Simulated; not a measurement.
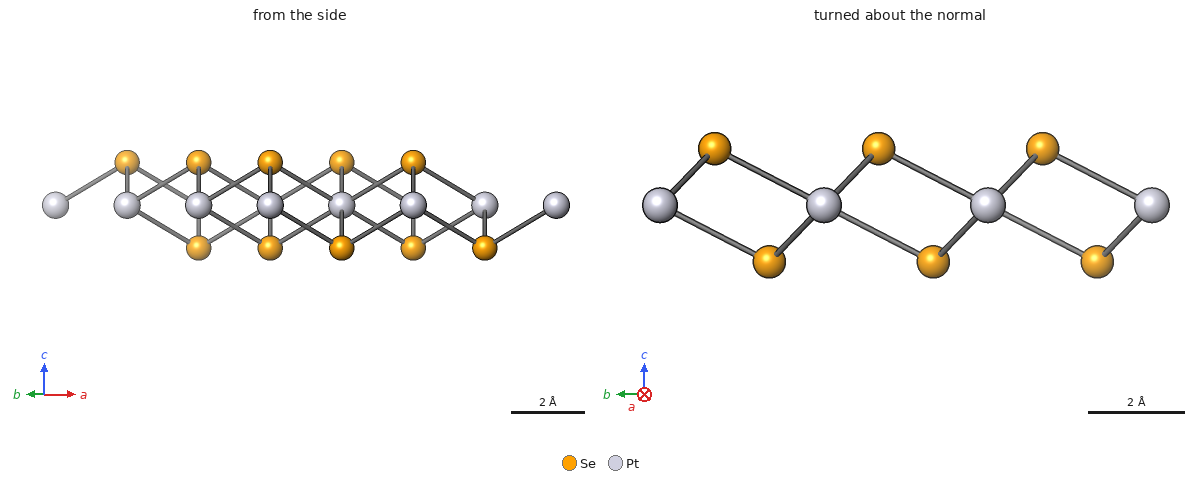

A ball-and-stick picture of a periodic sheet, seen from the side and turned about the normal. The surface normal points up in side views; the vacuum is left out. 2×3 cells are drawn in the plane, with atoms at the edges repeated.

The cell holds 1 Pt, 2 Se.

**What is exposed at the top and at the bottom?**

The top face ends in Se, the bottom face in Se. The two faces are alike.

**How far apart are the outermost atoms along the normal?**

About 2.4 Å from the lowest to the highest atom.

**Write the layer sequence, upper face first.**

Three planes: Se / Pt / Se.

**How are the atoms coordinated and connected?**

Se is linked to three Pt in a trigonal pyramidal arrangement at about 2.6 Å. The Pt atoms are each bonded to six Se in a distorted octahedral arrangement at about 2.6 Å. The contacts within bonding distance build PtSe2 layers parallel to the surface.

Source of the structure: a structure based on an entry of the Crystallography Open Database, from which a slab or single sheet was cut. The cell was then strained or its atoms displaced on purpose. The atoms were relaxed in a fixed cell with the program, DFT PBE+D3(BJ), scalar-relativistic, plane waves, PAW.

The PBE+D3(BJ) relaxation behind this (3 atoms in its input) took 35 s of wall time on 2 threads of Arm Neoverse V2, with a peak memory of 0.71 GiB. The command was `dft run input.yaml --threads 2 --pin off --max-ram 5120MiB --backend cpu --events-out ev --progress --plain --runs-dir out`. The host was shared, so the time is rough. The program was a development build.
